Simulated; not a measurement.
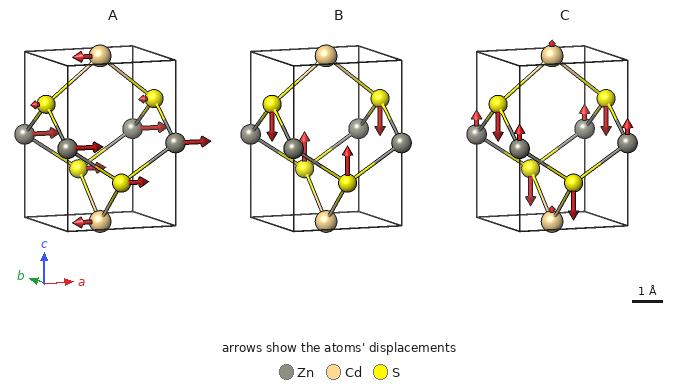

Three optical modes of solid ZnCdS$_{2}$ at the zone centre, in no order (one member of each degenerate set). The red arrows give the relative displacements of the atoms. A ball-and-stick model of the cell of the calculation, seen slightly off an axis.

All numbers below come from an electronic-structure code, DFT PBE, scalar-relativistic, plane waves, PAW. Settings: plane-wave cutoff 420 eV; k-point mesh 8 × 8 × 6; occupations fixed; no spin polarisation.

Frequencies are those without the non-analytic (LO–TO) term.

Order them from the lowest to the highest frequency (imaginary ones first).

Answer. A (69 cm⁻¹), C (242 cm⁻¹), B (291 cm⁻¹). A, E: All motion is along a; it mainly bends the S–Zn, Cd–S bonds; the kinetic energy is shared as Zn 47 %, Cd 39 %, S 14 %. C, B₂: The S sublattice moves against the Zn and Cd sublattices, along c; the kinetic energy is shared as S 70 %, Zn 23 %, Cd 7 %. B, A₁: The Zn and Cd atoms stay at rest; all motion is along c; atoms of one kind move against one another, with no net shift of their sublattice.

Time and hardware: the PBE phonon run behind this took 22 min on one thread of Arm Neoverse V2, with a peak memory of 1.9 GiB. Launch command: `dft run input.yaml --threads 1 --pin off --max-ram 2560MiB --backend cpu --events-out ev --progress --plain --runs-dir out`. The host was shared, and the program was a development build.
